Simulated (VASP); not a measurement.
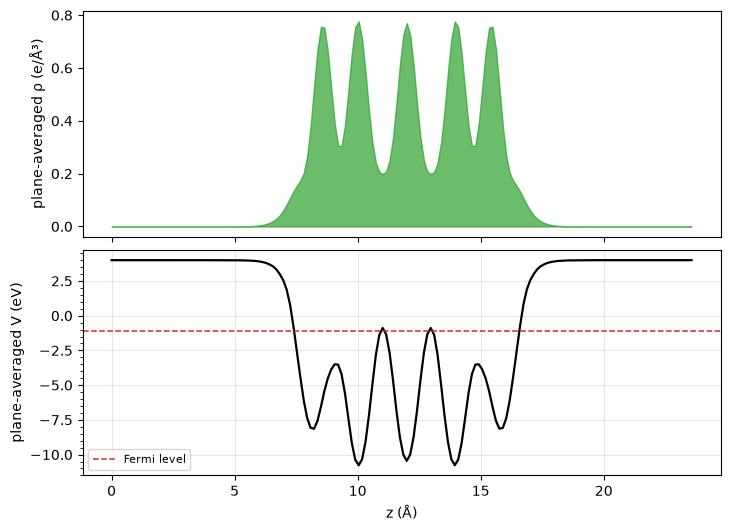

Figure. GaP (slab). Plane average of the electrostatic potential energy of an electron and of the valence charge density (pseudo) across the slab.

Level of theory: Kohn-Sham DFT of a periodic cell, PBEsol, VASP PAW PBE potentials, recommended (VASP).

The density is the valence pseudo-density of a PAW calculation; it isn't the true density close to the nuclei.

The calculation's input:

```
PREC     = Accurate       # precision mode
ENCUT    = 520            # plane-wave cutoff, eV
EDIFF    = 1E-6           # SCF threshold, eV
ISMEAR   = 0              # smearing method
SIGMA    = 0.05           # smearing width, eV
LREAL    = F              # projectors in reciprocal space
LASPH    = T              # aspherical terms in the spheres
NELM     = 100            # most SCF steps
ALGO     = Normal         # electronic algorithm
ISIF     = 2              # what is computed and relaxed
LWAVE    = F              # write WAVECAR
LCHARG   = T              # write CHGCAR
LDIPOL   = T            
IDIPOL   = 3            
DIPOL    = 0.5 0.5 0.500
GGA      = PS             # functional
LVHAR    = T            
LVACPOTAV= T            
KPAR     = 8
```

Command:

```sh
cat potpaw_PBE.64/Ga_d/POTCAR potpaw_PBE.64/P/POTCAR > POTCAR
mpirun -np 8 vasp_std > vasp.out
```

**How far above the Fermi level of the calculation is the vacuum level?**

5.1 eV. The slab has a gap, so where the Fermi level lies in it, or at its edge, is a convention, and this isn't a work function in the metallic sense.

**How thick is the slab, and how wide the vacuum?**

The outermost nuclei are 8.1 Å apart, in 7 atomic planes; the rest of the cell's height, 15.6 Å, is vacuum.

Run time: the VASP run behind this took 2.6 min on 8 MPI ranks of Intel Xeon Platinum 8488C (Sapphire Rapids). The host was shared with other jobs.
